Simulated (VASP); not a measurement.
## NaTaN$_{2}$: 7 runs along one coordinate

System: NaTaN$_{2}$ (R-3m, 4 atoms in the cell).
Method: Kohn-Sham DFT of a periodic cell, PBE, VASP PAW PBE potentials, recommended, no spin polarisation (VASP 6.6.1).

The 7 runs differ only in the geometry, by an even scaling of the cell at fixed fractional positions. The structure derives from a Materials Project entry.

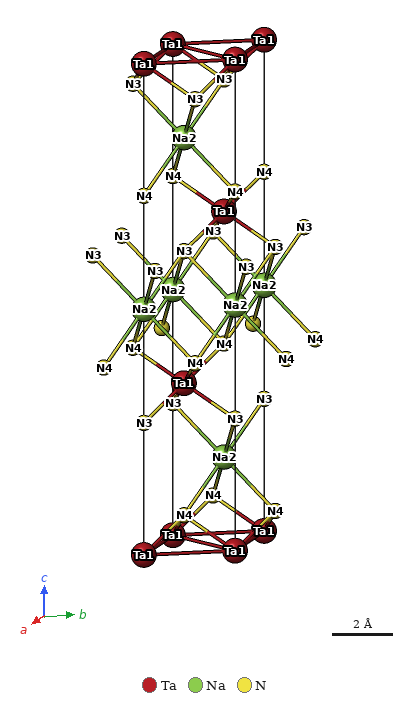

Figure 1. The structure of run 4 (ball-and-stick view of the cell 3 times as large as that of the calculation, set on its symmetry axes, seen slightly off an axis; bonded neighbours outside the cell are drawn too; atoms are numbered from 1 in the order of the input).

**INCAR of run 4**
```
ALGO = Normal ; EDIFF = 1E-7
ENCUT = 520 ; GGA = PE
ISIF = 2 ; ISMEAR = -1
LASPH = True ; LCHARG = True
LELF = True ; LREAL = False
LVHAR = True ; LWAVE = False
NBANDS = 22 ; NELM = 60
PREC = Accurate ; SIGMA = 0.05
```

**KPOINTS of run 4**
```
k-points
0
Gamma
  10 10 10
```

**POSCAR of run 4**
```
NaTaN2
1.0
    1.5623141876      0.9020025168      5.6319302551
   -1.5623141876      0.9020025168      5.6319302551
    0.0000000000     -1.8040050336      5.6319302551
Ta Na N
1 1 2
Direct
    0.0000000000      0.0000000000      0.0000000000
    0.5000000000      0.5000000000      0.5000000000
    0.2688211900      0.2688211900      0.2688211900
    0.7311788100      0.7311788100      0.7311788100
```

Command:
```bash
cat potpaw_PBE.64/Ta_pv/POTCAR potpaw_PBE.64/Na_pv/POTCAR potpaw_PBE.64/N/POTCAR > POTCAR
mpirun -np 1 vasp_std > vasp.out
```

Lattice vectors (Å) and fractional positions of run 4:
```
   1.562314    0.902003    5.631930
  -1.562314    0.902003    5.631930
   0.000000   -1.804005    5.631930
Ta  0.000000  0.000000  0.000000
Na  0.500000  0.500000  0.500000
N   0.268821  0.268821  0.268821
N   0.731179  0.731179  0.731179
```

Run 6 has the same physical settings and fractional positions; its lattice vectors (Å) are:
```
   1.582873    0.913872    5.706043
  -1.582873    0.913872    5.706043
   0.000000   -1.827745    5.706043
```

**Results, with one run withheld**

| run | volume per atom (Å³) | free energy per atom, from the lowest run given (meV) | pressure (GPa) | gap on the mesh (eV) |
| --- | --- | --- | --- | --- |
| 1 | 11.191 | 50.86 | 18.85 | 1.36 |
| 2 | 11.429 | 26.95 | 13.20 | 1.35 |
| 3 | 11.667 | 11.03 | 8.12 | 1.33 |
| 4 | 11.905 | 2.28 | 3.53 | 1.31 |
| 5 | 12.143 | 0.00 | −0.59 | 1.29 |
| 6 | 12.381 | ? | ? | ? |
| 7 | 12.619 | 12.33 | −7.65 | 1.24 |

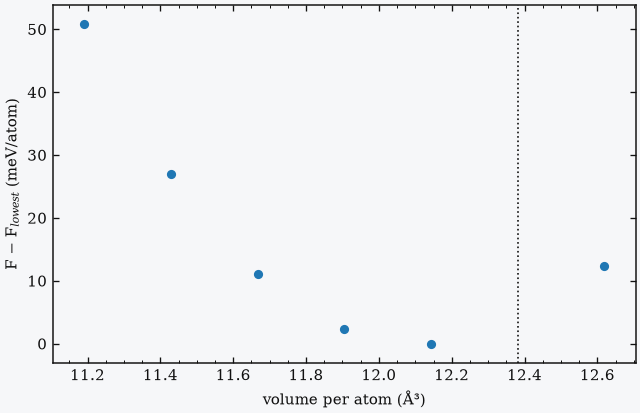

Figure 2. Free energy per atom of the runs given; the dotted line marks run 6.

Fit the runs given and predict run 6.

A cubic polynomial in V^(−2/3) (the Birch–Murnaghan form), fitted to the 6 runs given, misses them by under 0.01 meV per atom. With x = V^(−2/3) − 0.19282 Å⁻², it reads F = 4.9385 + 3094.5 x + 4.816e+05 x² + 3.9349e+05 x³ (meV per atom). At run 6 it gives 3.54 meV per atom, and the run itself gives 3.54. The slope of the fit gives a pressure −dF/dV of −4.21 GPa there, and the run prints −4.31 GPa. The two needn't agree exactly: the fit is approximate, and the printed stress carries an error of its own. The fit has its minimum at 12.113 Å³ per atom, where V d²F/dV² gives 202 GPa. Cell shape and fractional positions are held, so this is the stiffness under even scaling; the relaxed bulk modulus wasn't computed. The gap on the mesh goes, without turning, from 1.36 eV in run 1 to 1.24 eV in run 7; run 6 has 1.26 eV. These are gaps of this functional on this mesh, which can miss the band edges; they aren't the measured gap.

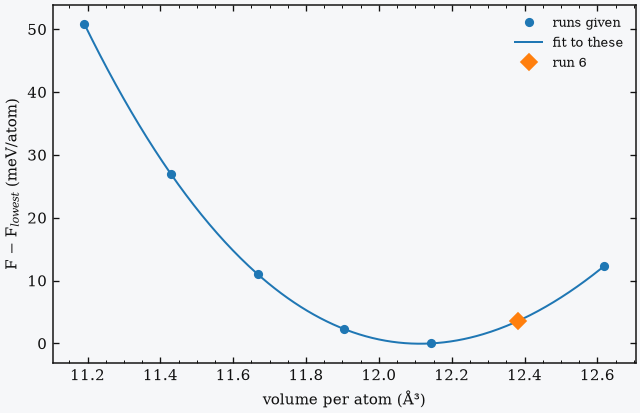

Figure 3. The fit and the withheld run.

**OSZICAR and lines of OUTCAR (run 6)**
```
N       E                     dE             d eps       ncg     rms          rms(c)
DAV:   1     0.254926216058E+03    0.25493E+03   -0.14955E+04  5112   0.144E+03
DAV:   2    -0.216647436388E+02   -0.27659E+03   -0.26265E+03  5622   0.412E+02
DAV:   3    -0.403759296695E+02   -0.18711E+02   -0.18393E+02  6418   0.102E+02
DAV:   4    -0.407930107770E+02   -0.41708E+00   -0.41630E+00  5868   0.160E+01
DAV:   5    -0.407998148623E+02   -0.68041E-02   -0.68034E-02  6300   0.201E+00    0.269E+01
DAV:   6    -0.338209128617E+02    0.69789E+01   -0.36993E+01  5834   0.344E+01    0.916E+00
DAV:   7    -0.335005529736E+02    0.32036E+00   -0.29314E+00  5406   0.104E+01    0.753E+00
DAV:   8    -0.334427156050E+02    0.57837E-01   -0.45690E-01  5674   0.538E+00    0.258E+00
DAV:   9    -0.334254821528E+02    0.17233E-01   -0.40769E-02  5852   0.161E+00    0.457E-01
DAV:  10    -0.334246272224E+02    0.85493E-03   -0.60457E-03  6632   0.542E-01    0.142E-01
DAV:  11    -0.334245751877E+02    0.52035E-04   -0.91193E-04  5982   0.191E-01    0.466E-02
DAV:  12    -0.334245837365E+02   -0.85488E-05   -0.18338E-04  5638   0.923E-02    0.152E-02
DAV:  13    -0.334245805933E+02    0.31433E-05   -0.14298E-05  6264   0.224E-02    0.925E-03
DAV:  14    -0.334245803674E+02    0.22591E-06   -0.24219E-06  5826   0.947E-03    0.168E-03
DAV:  15    -0.334245804119E+02   -0.44566E-07   -0.17850E-07  5126   0.299E-03
   1 F= -.33424580E+02 E0= -.33424580E+02  d E =-.943620E-07
[... from OUTCAR:]
  free energy    TOTEN  =       -33.42458041 eV
  energy without entropy =      -33.42458032  energy(sigma->0) =      -33.42458036
 E-fermi :   4.5145     XC(G=0): -10.9734     alpha+bet :-11.8679
  free  energy   TOTEN  =       -33.4245804119 eV
  energy  without entropy=      -33.4245803176  energy(sigma->0) =      -33.42458036
```

Notes: Spin–orbit coupling is left out, which matters for Ta.

Wall time of the runs with 4 atoms in the input: PBE single point, 5.4 min; PBE equation of state (6 runs), 5.2 to 6.6 min each. They ran on one MPI rank of Intel Xeon Platinum 8488C (Sapphire Rapids). The times give a sense of scale, and aren't a controlled comparison. The hosts were shared, so the times are rough.
